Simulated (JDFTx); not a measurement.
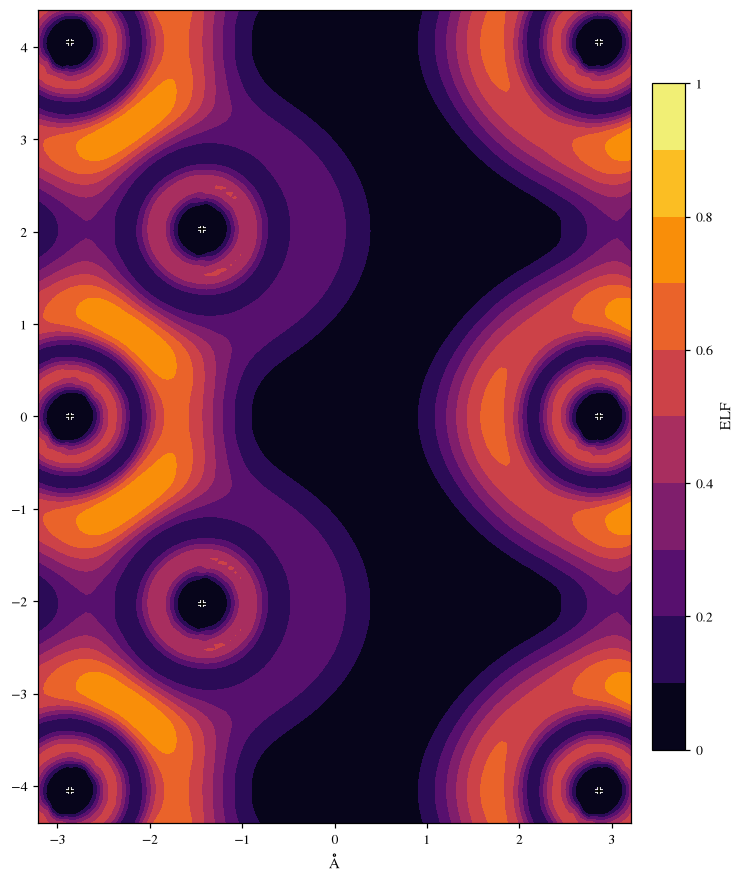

The ELF on a plane through atoms (crosses mark nuclei in the plane).

The calculation used Kohn-Sham DFT of a periodic cell, PBEsol, PseudoDojo-SR-PBEsol-0.4.1-standard (JDFTx).

Candidates:
A. GaAs, a = 5.73 Å, b = 5.73 Å, c = 5.73 Å, α = 90.00°, β = 90.00°, γ = 90.00°. Space group F-43m; computed pressure about −2 GPa in this cell.
B. Si, a = 3.75 Å, b = 3.75 Å, c = 6.20 Å, α = 90.00°, β = 90.00°, γ = 120.00°. Space group P6₃/mmc; a cell that goes back to a database of computed crystals (as listed there, or changed since), not necessarily the ambient phase; computed pressure about 6 GPa in this cell.
C. AgBr, a = 5.78 Å, b = 5.78 Å, c = 5.78 Å, α = 90.00°, β = 90.00°, γ = 90.00°. Space group Fm-3m; computed pressure about −3 GPa in this cell.

**Which system is this?**

Candidate A: GaAs on the (110) plane of the conventional cell, which holds As and Ga. Ga–As (2.48 Å): the ELF peaks at about 0.80 between the atoms (a shared electron pair).

Cost: 3 timed runs behind this (PBEsol equation of state; inputs of 2 to 4 atoms) took 17 to 75 s of wall time each, on one thread of AMD EPYC 7R43 (Zen 3) or AMD EPYC 9R45 (Zen 5). Launch command of the longest: `jdftx -c 1 -i AgBr.in -o AgBr.out`. The hosts were shared with other jobs.
